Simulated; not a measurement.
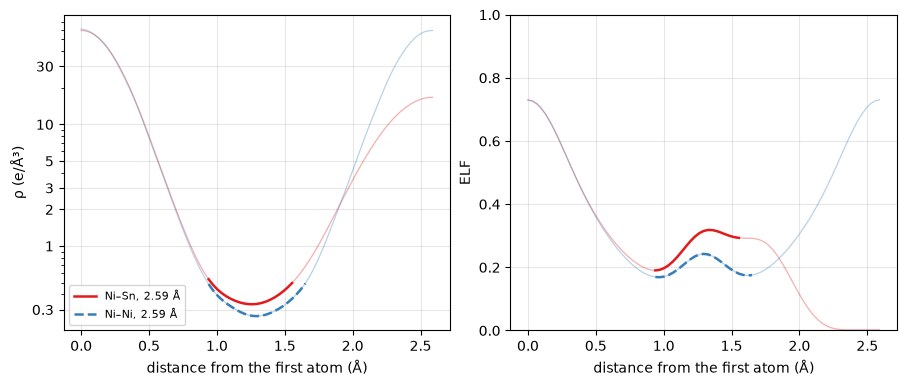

Ni3Sn. Valence electron density and ELF along straight lines between neighbouring atoms. Thin, pale parts lie inside the atomic spheres.

Space group Fm-3m; computed pressure about −16 GPa in this cell; the program warned that a starting moment wasn't kept; spin-polarised, but the moments vanished.

Level of theory: DFT, LDA, PAW with the program's default frozen-core files, scalar-relativistic.

Core electrons are frozen (PAW), and the valence fields are smoothed inside the atomic spheres.

```yaml
crystal:
  lattice:
    - [5.98000, 0.00000, 0.00000]
    - [0.00000, 5.98000, 0.00000]
    - [0.00000, 0.00000, 5.98000]
  atoms:
    - { symbol: Ni, position: [0.50000, 0.00000, 0.00000] }
    - { symbol: Ni, position: [0.00000, 0.50000, 0.00000] }
    - { symbol: Ni, position: [0.00000, 0.00000, 0.50000] }
    - { symbol: Ni, position: [0.50000, 0.50000, 0.50000] }
    - { symbol: Ni, position: [0.25000, 0.25000, 0.25000] }
    - { symbol: Ni, position: [0.75000, 0.75000, 0.25000] }
    - { symbol: Ni, position: [0.75000, 0.25000, 0.75000] }
    - { symbol: Ni, position: [0.25000, 0.75000, 0.75000] }
    - { symbol: Ni, position: [0.75000, 0.25000, 0.25000] }
    - { symbol: Ni, position: [0.25000, 0.75000, 0.25000] }
    - { symbol: Ni, position: [0.25000, 0.25000, 0.75000] }
    - { symbol: Ni, position: [0.75000, 0.75000, 0.75000] }
    - { symbol: Sn, position: [0.00000, 0.00000, 0.00000] }
    - { symbol: Sn, position: [0.50000, 0.50000, 0.00000] }
    - { symbol: Sn, position: [0.50000, 0.00000, 0.50000] }
    - { symbol: Sn, position: [0.00000, 0.50000, 0.50000] }
```

### Compare the contacts.

Ni–Sn (2.59 Å): the density is about 0.33 e/Å³ at the midpoint; the ELF is about 0.30 at the midpoint.
Ni–Ni (2.59 Å): ρ at the midpoint is about 0.27 e/Å³; the ELF is about 0.25 at the midpoint; no shared electron pair shows on this line.

Timing: the run behind this (4 atoms in its input) took 5.3 s on 2 threads of Arm Neoverse V2, with a peak memory of 0.37 GiB. Launch command: `dft run input.yaml --threads 2 --pin off --max-ram 4096MiB --backend cpu --events-out ev --progress --plain --runs-dir out`. The host was shared, so the time is rough. The program was a development build.
